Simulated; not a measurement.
# Calculations on TiGa₂₆P₂₇

### Relaxation

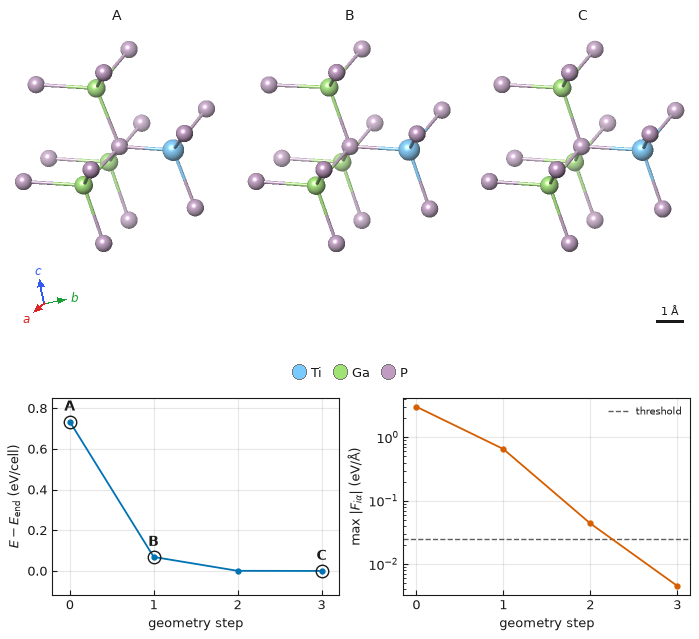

Frames of a relaxation of a defect cell of composition TiGa$_{26}$P$_{27}$, marked on the history of the run. The picture is a ball-and-stick view of the atoms within 4.2 Å of the atom that moves most (axes of the cell of the calculation, reduced to other axes (origin shifted)), seen slightly off an axis. Lengths and directions refer to the drawn axes.

Case: Ti on a Ga site (a), charge +0, atoms relaxed at the host's cell.

All numbers below come from an electronic-structure code, DFT PBE, scalar-relativistic, plane waves, PAW. Settings: plane-wave cutoff 420 eV; k-point mesh 2 × 2 × 2; occupations gaussian; smearing width 0.01 eV; collinear spin; atoms relaxed in a fixed cell; force threshold 0.025 eV/Å; at most 45 steps.

What happens along the run?

The energy falls by 0.734 eV per cell of the calculation in 3 geometry steps. The largest force component goes from 3 to 0.0046 eV/Å. The atom that moves furthest is a P atom (0.17 Å roughly along [0 −3 1]). By element the largest moves are P 0.17 Å, Ti 0.13 Å, Ga 0.02 Å. The lattice vectors keep their values. Near-neighbour distances that change, for instance: P–Ti 2.119 → 2.415 Å, Ga–P 2.473 → 2.383 Å, P–Ti 2.497 → 2.415 Å, P–Ti 2.462 → 2.415 Å. Among the angles between lasting bonds that change: Ga–P–Ga 105.4° → 110.0°, Ga–P–Ga 105.8° → 110.0°, Ti–P–Ga 113.3° → 109.0°. The run took 3.3 min on 8 threads of AMD EPYC 9R45 96-Core Processor (Zen 5) (shared host), peak memory 13 GiB. From step 0 to 1: a P atom moves most (0.13 Å), energy −0.665 eV per cell of the calculation. From step 1 to 3: a P atom moves most (0.07 Å), energy −68.8 meV per cell of the calculation.

| step | E − E(0), meV/atom | largest force component, eV/Å |
| --- | --- | --- |
| 0 | 0.00 | 3.0459 |
| 1 | -12.32 | 0.6562 |
| 2 | -13.58 | 0.0440 |
| 3 | -13.60 | 0.0046 |

### Relaxation

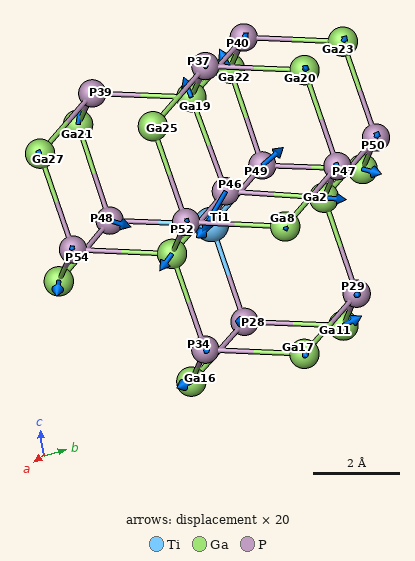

This is a relaxation of a defect cell of composition TiGa$_{26}$P$_{27}$ (cell charge +1). The starting structure is drawn; blue arrows show the displacements, 20 times their true length.

A ball-and-stick model of the atoms within 5.0 Å of the atom that moves most (axes of the cell of the calculation), seen slightly off an axis.

Case: Ti on a Ga site (a), charge +1, atoms relaxed at the host's cell.

Theory: DFT PBE, scalar-relativistic, plane waves, PAW. Settings: plane-wave cutoff 420 eV; k-point mesh 2 × 2 × 2; occupations gaussian; smearing width 0.01 eV; collinear spin; atoms relaxed in a fixed cell; force threshold 0.025 eV/Å; at most 45 steps.

Atoms of which element are displaced furthest, and by how much?

Answer. Phosphorus: up to 0.056 Å, against 0.035 Å for titanium.

What did the optimiser do to the structure, and how much energy did it gain?

Answer. Over 3 geometry steps the energy falls by 0.106 eV per cell of the calculation. Largest force component: 0.67 eV/Å at the start, 0.0021 eV/Å at the end. The largest move is that of a P atom, 0.056 Å roughly along [1 −1 −1]. Largest moves by element: P 0.056 Å, Ti 0.035 Å, Ga 0.028 Å. The cell stays as it was. Among the contacts that change: P–Ti 2.335 → 2.403 Å, Ga–P 2.352 → 2.414 Å, P–Ti 2.449 → 2.403 Å, Ga–P 2.373 → 2.413 Å. Among the angles between lasting bonds that change: Ga–P–Ga 112.1° → 110.0°. The program noted that the starting moments weren't kept.

Limits of the set-up: the cell is charged, on a uniform background, and energies carry no finite-size correction.

### Defect

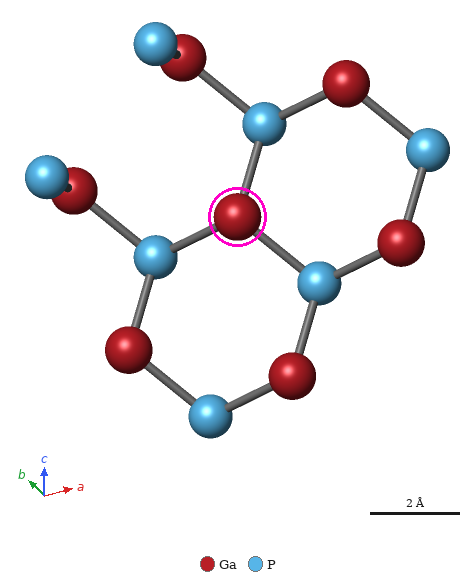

Perfect GaP. A ball-and-stick model of the atoms within 5.4 Å of one point, in a slice 3.4 Å thick across the line of sight, seen from a free direction.

All numbers below come from an electronic-structure code, DFT PBE, scalar-relativistic, plane waves, PAW. Set-up: plane-wave cutoff 420 eV; k-point mesh 2 × 2 × 2; occupations gaussian; smearing width 0.01 eV; collinear spin. The cell is small and the k-mesh coarse, so the numbers are rough. A uniform background neutralises the charged cell. The axes drawn are those of the host's conventional cell.

A gallium atom is replaced by titanium at the ringed place, in charge state −1. The supercell has 54 sites, and the atoms are relaxed at the host's cell.

> How do the neighbours respond?

In the host the Ga atom has 4 P at 2.38 Å; the Ti atom ends with 4 P at 2.42 Å. Of the host's atoms, a phosphorus atom moves furthest from its site, by 0.03 Å. The cell's net moment is 2.00 μB.

The relaxed defect, seen from the same direction:

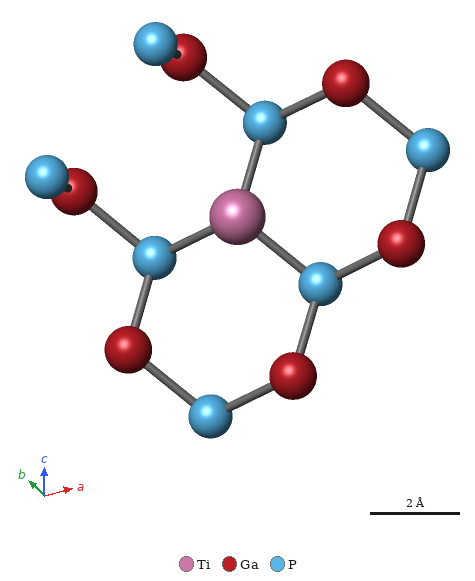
